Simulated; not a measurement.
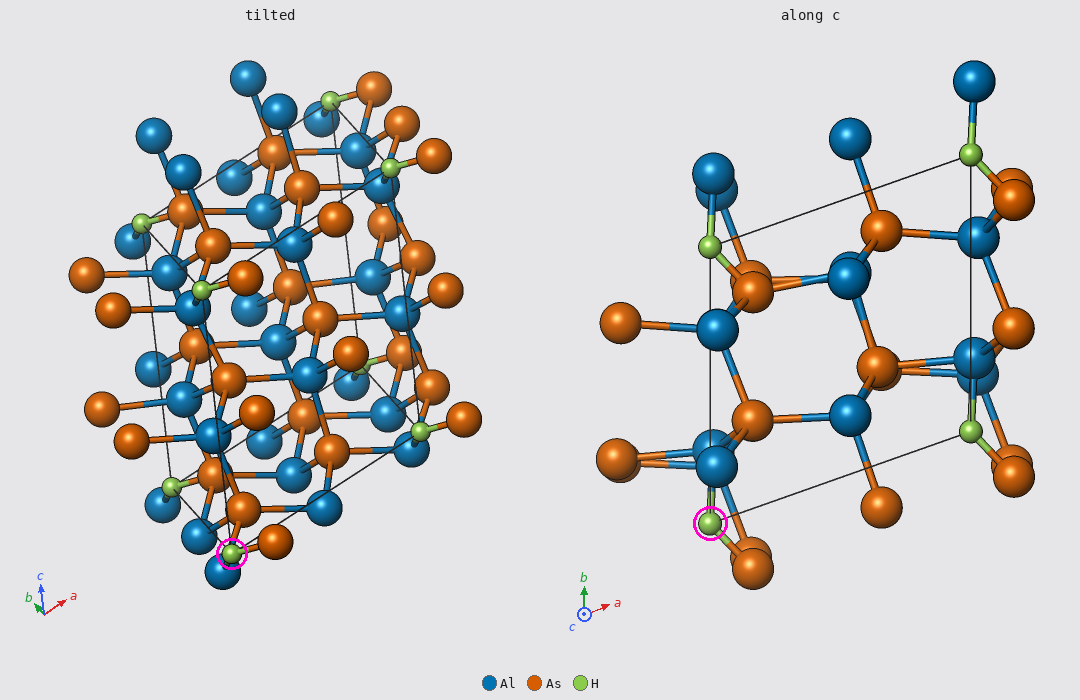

A ball-and-stick picture of a crystal structure, seen slightly off an axis and along the c axis. Lines trace the edges of the simulation cell. Bonds that leave the box are completed with the atoms at their other ends.

Contacts drawn as bonds: Al–As up to 3.06 Å, Al–H up to 2.08 Å, As–H up to 1.80 Å (cut-off distances).

The composition is Al$_{8}$As$_{8}$H.

> Describe the bonded network.

The bonds build a three-dimensional framework.

> What sits at the ringed site, and what is around it?

It is the only hydrogen atom in the cell, bonded to one Al and one As in a bent arrangement.

It goes back to a structure listed in the Materials Project, repeated into a supercell with a point defect put in. Later steps of the study changed the cell or its atoms. The atoms were relaxed in a fixed cell with DFT PBEsol, scalar-relativistic, plane waves, PAW.

Time and hardware: a run of the PBEsol relaxation behind this (17 atoms in its input) took 46 s (wall time) on 4 threads of Intel Xeon Platinum 8581C (Emerald Rapids), with a peak memory of 1.2 GiB. The host was shared with other jobs. The program was a development build.
